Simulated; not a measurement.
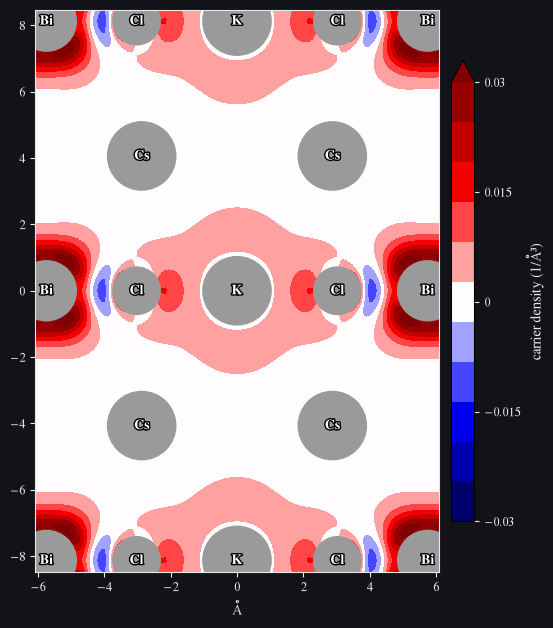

Figure 1: Cs2KBiCl6. Where the extra electron sits when 0.25 electron is added to the 10-atom cell of the calculation (uniform compensating background, atoms fixed); the change of density for each carrier, counted positive where the carrier is: a map on the (101) plane of the conventional cell, with grey discs over the atomic cores. Cores are masked to 1.0 Å (K), 1.0 Å (Cs), 0.9 Å (Bi) and 0.7 Å (Cl).

Space group Fm-3m. The cell comes from a database of computed structures, not from a measurement.

The calculation used DFT PBE, scalar-relativistic, plane waves, PAW.

Core electrons are frozen (PAW), so the fields are smoothed inside the atomic spheres.

> Describe the change of density.

Summed over atomic cells sized by the Bader volumes, the added electron divides as Cl about 65 %, Bi about 20 %, Cs about 10 % and K little; the most favoured element is Bi, which fills less than 10 % of the volume. Over the whole cell, outside the cores, it is densest 1.1 Å from a bismuth nucleus. The counter-flow of charge adds up to under 0.1 e for each carrier. These are shares of the net change, screening included; the states that take the carrier can be more concentrated.

Run times: 32 s (electron) and 33 s (base cell), on 2 threads of Arm Neoverse V1, with other jobs on the host.
